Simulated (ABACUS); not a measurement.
## N: 7 runs along one coordinate

System: N (2 atoms in the cell).
Method: Kohn-Sham DFT of a periodic cell, PBE, PseudoDojo NC SR 0.4.1 PBE standard, no spin polarisation (ABACUS 3.10.1).

The 7 runs differ only in the geometry, by an even scaling of the cell at fixed fractional positions. The structure derives from a Materials Project entry.

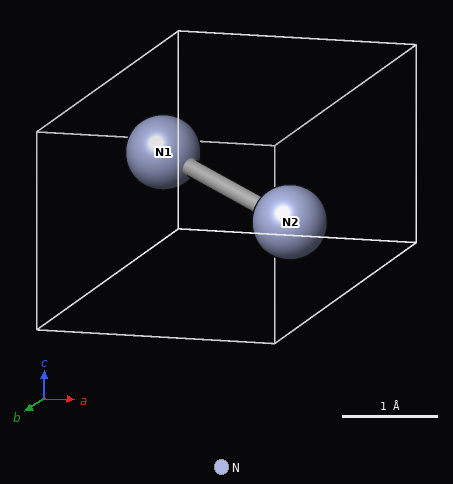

Figure 1. The structure of run 4 (ball-and-stick view of the cell of the calculation, seen at an oblique angle; atoms are numbered from 1 in the order of the input).

## Input of run 4
```
INPUT_PARAMETERS
suffix              N
calculation         scf
basis_type          lcao
pseudo_dir          ./
orbital_dir         ./
symmetry            1
dft_functional      pbe
ecutwfc             100
pseudo_rcut         10
nspin               1
nbands              9
ks_solver           genelpa
smearing_method     fd
smearing_sigma      0.00367493
scf_thr             1e-07
scf_nmax            100
mixing_type         broyden
mixing_beta         0.7
cal_force           1
cal_stress          1
out_mul             1
out_chg             1
out_pot             2
out_elf             1
```

## File STRU of run 4
```
ATOMIC_SPECIES
N 14.0070 N.upf

NUMERICAL_ORBITAL
N_confined-atom_6au_2s2p1d.orb

LATTICE_CONSTANT
1.8897261246

LATTICE_VECTORS
2.5194737886 0.0000000000 0.0000000000
-1.2597368943 2.1819283051 0.0000000000
0.0000000000 0.0000000000 2.4460020000

ATOMIC_POSITIONS
Direct

N
0.0
2
0.3333333333 0.6666666667 0.7500000000 1 1 1
0.6666666667 0.3333333333 0.2500000000 1 1 1
```

## File KPT of run 4
```
K_POINTS
0
Gamma
12 12 11 0 0 0
```

Command:
```bash
OMP_NUM_THREADS=1 mpirun -np 4 abacus > log
```

Run 5 differs from it as follows:
```diff
-out_chg             1
-out_pot             2
-out_elf             1
-2.5194737886 0.0000000000 0.0000000000
--1.2597368943 2.1819283051 0.0000000000
-0.0000000000 0.0000000000 2.4460020000
+2.5361595317 0.0000000000 0.0000000000
+-1.2680797659 2.1963785825 0.0000000000
+0.0000000000 0.0000000000 2.4622011608
```

## Results, with one run withheld

| run | volume per atom (Å³) | free energy per atom, from the lowest run given (meV) | pressure (GPa) |
| --- | --- | --- | --- |
| 1 | 6.320 | 70.09 | 29.10 |
| 2 | 6.454 | 48.11 | 23.36 |
| 3 | 6.589 | 30.74 | 18.11 |
| 4 | 6.723 | 17.58 | 13.31 |
| 5 | 6.858 | ? | ? |
| 6 | 6.992 | 2.51 | 4.88 |
| 7 | 7.127 | 0.00 | 1.14 |

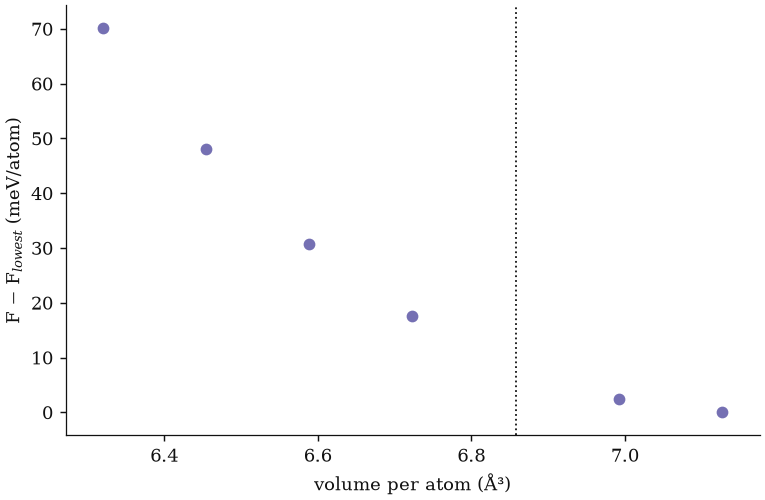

Figure 2. Free energy per atom of the runs given; the dotted line marks run 5.

Fit the runs given and predict run 5.

A cubic polynomial in V^(−2/3) (the Birch–Murnaghan form), fitted to the 6 runs given, misses them by at most 0.04 meV per atom. With x = V^(−2/3) − 0.28163 Å⁻², it reads F = 20.37 + 3208.9 x + 1.2427e+05 x² − 81841 x³ (meV per atom). At run 5 it gives 8.26 meV per atom, and the run itself gives 8.28. The slope of the fit gives a pressure −dF/dV of 8.90 GPa there, and the run prints 8.92 GPa. The fit has no minimum inside this range.

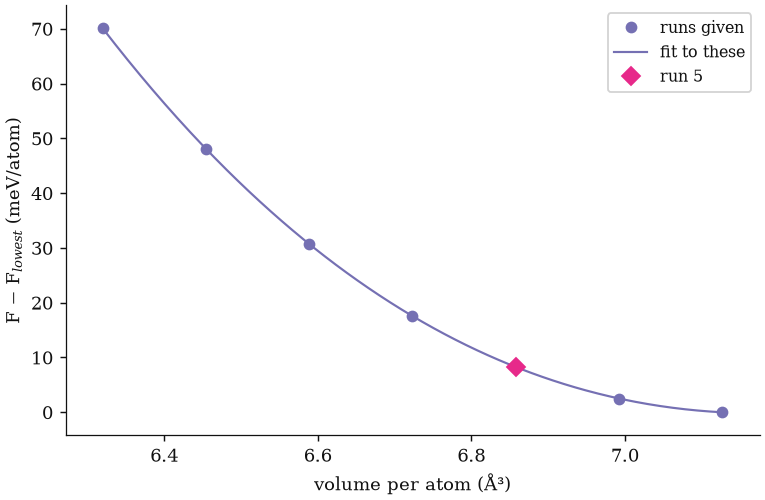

Figure 3. The fit and the withheld run.

## Some lines of the output (run 5)
```
[...]
                             Volume (A^3) = 13.7153
 E_Fermi        0.7219428234         9.8225360291
 E_Fermi        0.7309419271         9.9449751151
 E_Fermi        0.7331852025         9.9754964433
 E_Fermi        0.7332329243         9.9761457317
 E_Fermi        0.7332558755         9.9764579984
 E_Fermi        0.7332575465         9.9764807336
 E_Fermi        0.7332571916         9.9764759053
 E_KS(sigma->0) -40.9469908554       -557.1123915867
 E_Fermi        0.7332572966         9.9764773340
 final etot is -557.11661284 eV
 EFERMI = 9.976477334 eV
 TOTAL-PRESSURE: 89.198335 KBAR
 !FINAL_ETOT_IS -557.1166128435221481 eV
```

Notes: Points of doubt noted for this run: home made orbitals.

Wall-clock times with 2 atoms in the input: PBE equation of state (6 runs), 2.7 to 3.5 s each; PBE single point, 3.4 s. They ran on 4 MPI ranks of AMD EPYC 7B13 (Zen 3). This isn't a like-for-like benchmark. The hosts were shared with other jobs, which can slow a run.
